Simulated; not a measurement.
**Single-point calculation, with input and output: TiSi (part 2 of 2)**

Continued. System: TiSi (slab, 32 atoms in the cell). Method: DFT PBE, scalar-relativistic, plane waves, PAW, no spin polarisation; cutoff 420 eV, 8×5×1 k-mesh, Gaussian smearing of 0.1 eV. The structure derives from an entry of the Crystallography Open Database. It belongs to a series of runs on one base structure; here: (1 0 0) slab cut from the bulk.

**Output, continued**
```
  k-point 0: bands = ["-51.8316", "-51.8316", "-51.8303", "-51.8303", "-51.4322", "-51.4305", "-51.4101", "-51.4086", "-51.3640", "-51.3627", "-51.3178", "-51.3165", "-51.2439", "-51.2437", "-51.2425", "-51.2423", "-28.2181", "-28.2181", "-28.2153", "-28.2153", "-28.1366", "-28.1366", "-28.1098", "-28.1098", "-28.0500", "-28.0497", "-28.0471", "-28.0468", "-27.8920", "-27.8654", "-27.8616", "-27.8574", "-27.8521", "-27.8299", "-27.8146", "-27.8053", "-27.8012", "-27.7841", "-27.7660", "-27.7634", "-27.7605", "-27.7586", "-27.7569", "-27.7392", "-27.7015", "-27.7012", "-27.6721", "-27.6718", "-27.6642", "-27.6593", "-27.6175", "-27.6145", "-27.5410", "-27.5368", "-27.4752", "-27.4728", "-27.4536", "-27.4502", "-27.4271", "-27.4247", "-27.3777", "-27.3758", "-27.3399", "-27.3383", "-6.3465", "-5.8349", "-5.0575", "-5.0482", "-4.6757", "-4.0779", "-4.0298", "-3.2708", "-2.8528", "-2.2811", "-1.6568", "-1.1426", "-1.0803", "-0.7753", "-0.5422", "-0.5419", "0.1123", "0.2361", "0.5358", "0.9734", "1.1045", "1.4637", "1.5387", "1.5940", "1.6460", "1.7039", "1.9357", "1.9975", "2.0936", "2.0984", "2.1731", "2.4305", "2.5201", "2.5269", "2.8634", "2.8680", "2.9761", "2.9913", "3.0089", "3.0343", "3.1992", "3.2485", "3.3415", "3.4796", "3.5449", "3.5664", "3.5724", "3.5944", "3.9002", "4.0067", "4.0560", "4.0818", "4.3147", "4.3899", "4.4361", "4.4698", "4.5777", "4.6169", "4.7323", "4.7491", "4.7802", "4.8001", "4.8898", "5.0893", "5.1193", "5.1404", "5.3812", "5.4386", "5.6012", "5.6041", "5.6498", "5.7720", "5.7720", "5.8223", "5.8423", "5.8548", "6.0110", "6.0206", "6.0941", "6.1474", "6.1670", "6.2080", "6.2719", "6.4518", "6.5605", "6.6553", "6.6566", "6.7216", "6.7390", "6.7564", "7.0099", "7.0291", "7.0829", "7.1772", "7.1962", "7.2147"]
  k-point 1: bands = ["-51.8314", "-51.8314", "-51.8304", "-51.8304", "-51.4320", "-51.4307", "-51.4099", "-51.4087", "-51.3639", "-51.3628", "-51.3177", "-51.3167", "-51.2438", "-51.2435", "-51.2427", "-51.2424", "-28.2179", "-28.2179", "-28.2156", "-28.2156", "-28.1340", "-28.1340", "-28.1124", "-28.1124", "-28.0498", "-28.0494", "-28.0474", "-28.0471", "-27.8882", "-27.8620", "-27.8612", "-27.8578", "-27.8559", "-27.8333", "-27.8117", "-27.8049", "-27.8016", "-27.7870", "-27.7635", "-27.7630", "-27.7602", "-27.7590", "-27.7572", "-27.7417", "-27.6987", "-27.6984", "-27.6749", "-27.6747", "-27.6637", "-27.6597", "-27.6172", "-27.6148", "-27.5406", "-27.5372", "-27.4750", "-27.4730", "-27.4532", "-27.4506", "-27.4269", "-27.4250", "-27.3776", "-27.3760", "-27.3398", "-27.3384", "-6.2548", "-5.7501", "-5.2327", "-4.9742", "-4.8272", "-4.1979", "-3.9690", "-3.3594", "-2.8054", "-2.3459", "-1.6157", "-1.2045", "-0.7661", "-0.7146", "-0.4536", "-0.2588", "-0.0170", "0.4732", "0.6089", "0.8189", "1.0418", "1.2732", "1.4445", "1.7057", "1.7836", "1.8052", "1.9581", "2.0388", "2.0996", "2.1431", "2.2086", "2.3334", "2.3445", "2.4775", "2.5471", "2.5637", "2.7198", "2.8106", "2.9598", "2.9706", "3.1353", "3.2958", "3.5488", "3.5681", "3.6162", "3.6584", "3.7049", "3.8769", "3.9305", "3.9917", "4.0850", "4.1195", "4.3200", "4.3716", "4.3884", "4.3908", "4.4068", "4.7196", "4.7245", "4.7378", "4.8248", "4.8298", "4.8848", "4.9223", "5.0531", "5.1365", "5.2178", "5.3671", "5.3698", "5.5778", "5.6893", "5.7037", "5.7262", "5.7970", "5.9790", "6.0464", "6.0886", "6.1302", "6.1436", "6.1847", "6.1884", "6.3019", "6.3597", "6.5601", "6.5730", "6.5938", "6.6476", "6.6640", "6.7227", "6.8238", "6.8687", "6.9051", "7.0296", "7.0299", "7.2115", "7.2780"]
  k-point 2: bands = ["-51.8311", "-51.8311", "-51.8307", "-51.8307", "-51.4316", "-51.4311", "-51.4096", "-51.4091", "-51.3636", "-51.3631", "-51.3174", "-51.3170", "-51.2434", "-51.2432", "-51.2430", "-51.2427", "-28.2172", "-28.2172", "-28.2163", "-28.2163", "-28.1273", "-28.1273", "-28.1190", "-28.1190", "-28.0490", "-28.0487", "-28.0481", "-28.0478", "-27.8782", "-27.8659", "-27.8601", "-27.8588", "-27.8531", "-27.8422", "-27.8041", "-27.8039", "-27.8026", "-27.7947", "-27.7618", "-27.7605", "-27.7593", "-27.7581", "-27.7565", "-27.7484", "-27.6914", "-27.6911", "-27.6823", "-27.6820", "-27.6625", "-27.6609", "-27.6165", "-27.6155", "-27.5395", "-27.5382", "-27.4744", "-27.4736", "-27.4524", "-27.4514", "-27.4263", "-27.4256", "-27.3771", "-27.3765", "-27.3394", "-27.3388", "-5.9940", "-5.6146", "-5.5102", "-5.1659", "-4.7667", "-4.4751", "-3.8008", "-3.5705", "-2.6759", "-2.5020", "-1.5022", "-1.3474", "-0.5406", "-0.2846", "-0.1903", "0.0257", "0.2373", "0.4592", "0.8182", "1.0468", "1.0627", "1.1268", "1.2367", "1.3836", "1.5201", "1.7044", "1.8103", "1.8731", "1.9674", "2.1090", "2.1355", "2.1375", "2.1936", "2.2682", "2.3088", "2.6389", "2.6814", "2.8330", "3.2520", "3.2884", "3.3654", "3.3837", "3.5591", "3.5675", "3.6991", "3.7146", "3.7421", "3.7541", "3.9201", "4.0237", "4.0949", "4.1597", "4.1620", "4.1671", "4.1793", "4.2325", "4.2826", "4.5066", "4.5582", "4.9077", "4.9252", "4.9457", "4.9688", "4.9721", "5.0448", "5.0487", "5.3321", "5.3779", "5.4428", "5.4764", "5.5292", "5.5592", "5.5943", "5.9219", "5.9680", "6.1197", "6.1356", "6.2073", "6.2292", "6.2540", "6.2874", "6.3740", "6.4704", "6.5179", "6.6054", "6.6341", "6.7413", "6.7651", "6.7900", "6.8183", "6.8232", "6.9036", "6.9199", "7.1518", "7.1579", "7.1780"]
  k-point 14: bands = ["-51.8290", "-51.8290", "-51.8286", "-51.8286", "-51.3876", "-51.3876", "-51.3872", "-51.3872", "-51.3645", "-51.3645", "-51.3641", "-51.3641", "-51.2538", "-51.2538", "-51.2533", "-51.2533", "-28.2371", "-28.2371", "-28.2360", "-28.2360", "-28.1234", "-28.1234", "-28.1155", "-28.1155", "-28.0609", "-28.0609", "-28.0596", "-28.0596", "-27.9033", "-27.9033", "-27.9013", "-27.9013", "-27.8288", "-27.8288", "-27.8191", "-27.8191", "-27.8053", "-27.8053", "-27.7958", "-27.7958", "-27.7896", "-27.7896", "-27.7883", "-27.7883", "-27.7033", "-27.7033", "-27.6935", "-27.6935", "-27.6297", "-27.6297", "-27.6286", "-27.6286", "-27.4771", "-27.4771", "-27.4763", "-27.4763", "-27.3822", "-27.3822", "-27.3816", "-27.3816", "-27.3463", "-27.3463", "-27.3457", "-27.3457", "-4.0796", "-4.0796", "-3.8284", "-3.8284", "-3.6474", "-3.6474", "-3.4519", "-3.4519", "-3.0286", "-3.0286", "-2.9449", "-2.9449", "-2.2726", "-2.2726", "-2.2267", "-2.2267", "-0.1838", "-0.1838", "0.1730", "0.1730", "0.9336", "0.9336", "1.1543", "1.1543", "1.5359", "1.5359", "1.8088", "1.8088", "2.1396", "2.1396", "2.1774", "2.1774", "2.2986", "2.2986", "2.3788", "2.3788", "2.4360", "2.4360", "2.4955", "2.4955", "2.9073", "2.9073", "3.0861", "3.0861", "3.7093", "3.7093", "3.8531", "3.8531", "4.2450", "4.2450", "4.4006", "4.4006", "4.5506", "4.5506", "4.5748", "4.5748", "4.6938", "4.6938", "4.7685", "4.7685", "5.1677", "5.1677", "5.2456", "5.2456", "5.5281", "5.5281", "5.6760", "5.6760", "5.8175", "5.8175", "5.9054", "5.9054", "6.1861", "6.1861", "6.2871", "6.2871", "6.2873", "6.2873", "6.3702", "6.3702", "6.4518", "6.4518", "6.6017", "6.6017", "6.7377", "6.7377", "6.7663", "6.7663", "6.8340", "6.8340", "6.9391", "6.9391", "7.0330", "7.0330", "7.0369", "7.0369"]
```

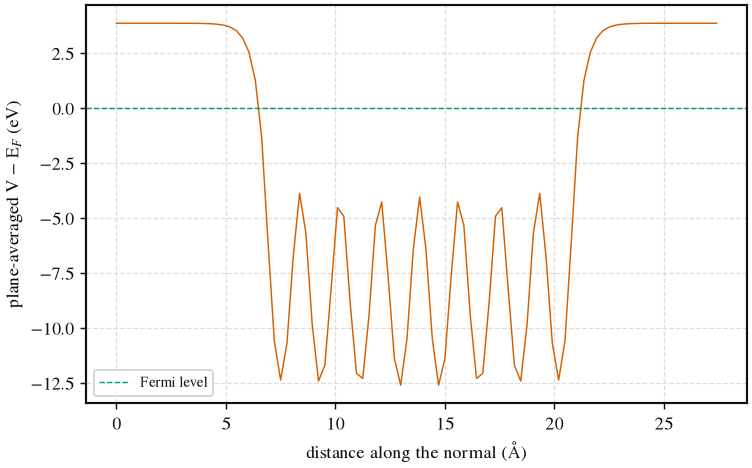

Figure 1. Plane average of the electrostatic potential energy of an electron across the cell, from the Fermi level. The vacuum level lies 3.86 eV above the Fermi level.

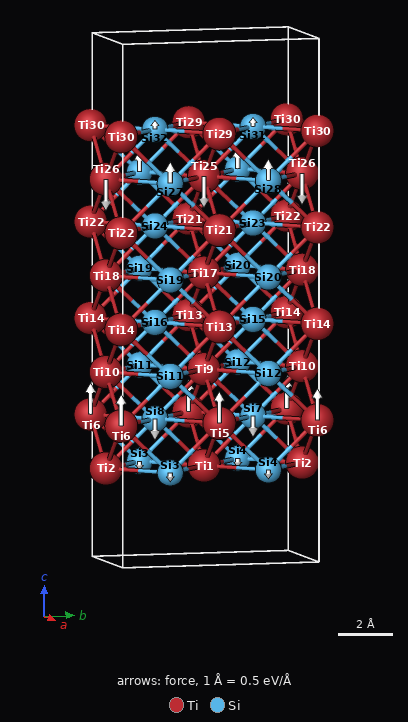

Figure 2. Forces on the atoms as white arrows (ball-and-stick view of the cell of the calculation, with the vacuum cut short, seen slightly off an axis; atoms are numbered from 1 in the order of the input); the smallest are left out. The largest act on Ti5, Ti6, Ti25, Ti26 (0.61 eV/Å); Si7, Si8, Si27, Si28 (0.42 eV/Å). The geometry is not a stationary point of this energy.

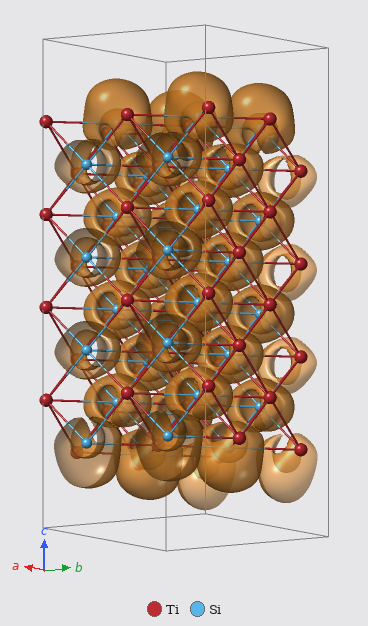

Figure 3. Isosurface of the electron localisation function at 0.65 (orange), seen at an oblique angle. Core shells and regions of very low density are left out. Sticks mark near contacts. Profiles from the grid: Ti–Si (2.63 Å): the ELF is about 0.40 at the midpoint. Ti–Ti (2.78 Å): the ELF is about 0.30 at the midpoint (no shared electron pair). The plotted fields are those of the smooth pseudo-waves, so they aren't physical inside the PAW spheres.

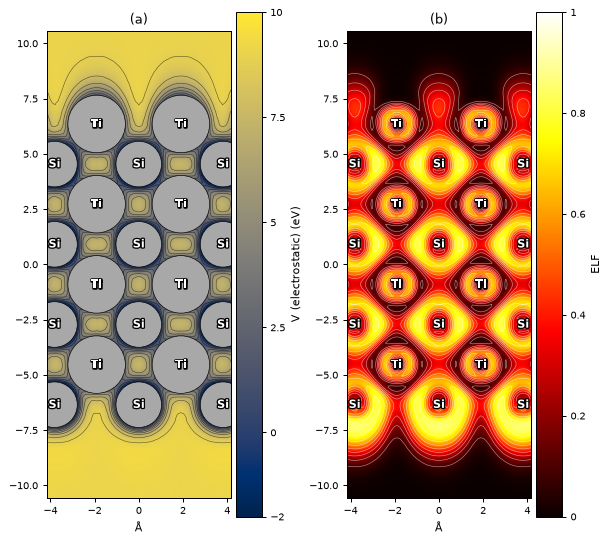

Figure 4. (a) electrostatic potential (local pseudopotential plus Hartree) felt by an electron; (b) ELF on the (100) plane of the calculation cell, a cut from vacuum to vacuum. Grey discs, where drawn, cover atomic cores. Ti–Si (2.63 Å): the ELF is about 0.40 at the midpoint. The strong features right at Ti lie inside the PAW spheres (semicore, d or f shells) and say nothing about bonding.

**Key numbers**

- outcome: converged
- electrons treated: 256
- free energy: −50178.1087 eV
- work function, top face: 3.86 eV
- work function, bottom face: 3.86 eV
- Fermi energy: 5.240 eV
- gap on the k-point mesh: none (metallic)
- work function (upper face): 3.86 eV
- largest force (length of the vector): 0.610 eV/Å
- wall time: 30 s (CPU time 1.9 min)
- peak memory: 3.6 GiB

**Notes**

Warnings of the run: the structure was made exactly symmetric; the exchange-correlation potential is rough where the density is thin.

Hardware: 4 threads of AMD EPYC 9R45 (Zen 5). The host was shared, and the program was a development build.
